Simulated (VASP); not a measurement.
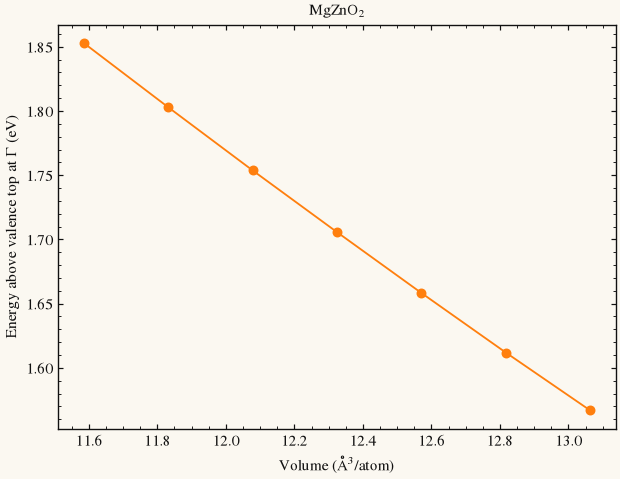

Lowest conduction level at Γ, counted from the valence-band top at Γ.

System: MgZnO2, space group P3m1, 4 atoms in the cell. The cell is scaled at fixed shape and fractional positions. At 12.32 Å³/atom, a = 3.306 Å, c = 5.209 Å (hexagonal axes). VASP 6.6.1; PBE, VASP PAW PBE potentials, release 64 (Zn, Mg, O), no spin polarisation, no spin-orbit coupling, 9×9×5 k mesh, 520 eV cutoff, Fermi-Dirac smearing of 0.05 eV.

**How does this level move from 11.58 Å³/atom to 13.06 Å³/atom?**

Γ falls by 0.28 eV.

**What is the deformation potential dE/d ln V?**

A straight line against ln V has a slope of −2.4 eV at Γ.

The values:
```
       volume  Γ (eV)  pressure (GPa)
11.58 Å³/atom    1.85             8.1
11.83 Å³/atom    1.80             4.9
12.08 Å³/atom    1.75             2.1
12.32 Å³/atom    1.71            −0.5
12.57 Å³/atom    1.66            −2.8
12.82 Å³/atom    1.61            −4.8
13.06 Å³/atom    1.57            −6.7
```

LDA, GGA and most meta-GGA functionals understate gaps. The cell comes from a database of computed structures, and whether it is the stable form of this composition wasn't checked.

Wall time of the runs with 4 atoms in the input: PBE equation of state (6 runs), 23 to 36 s each; PBE single point, 36 s. They ran on one MPI rank of Intel Xeon Platinum 8559C (Emerald Rapids). Launch command: `mpirun -np 1 vasp_std > vasp.out`. Each time covers all that its run computed. The hosts were shared, so the times are rough.
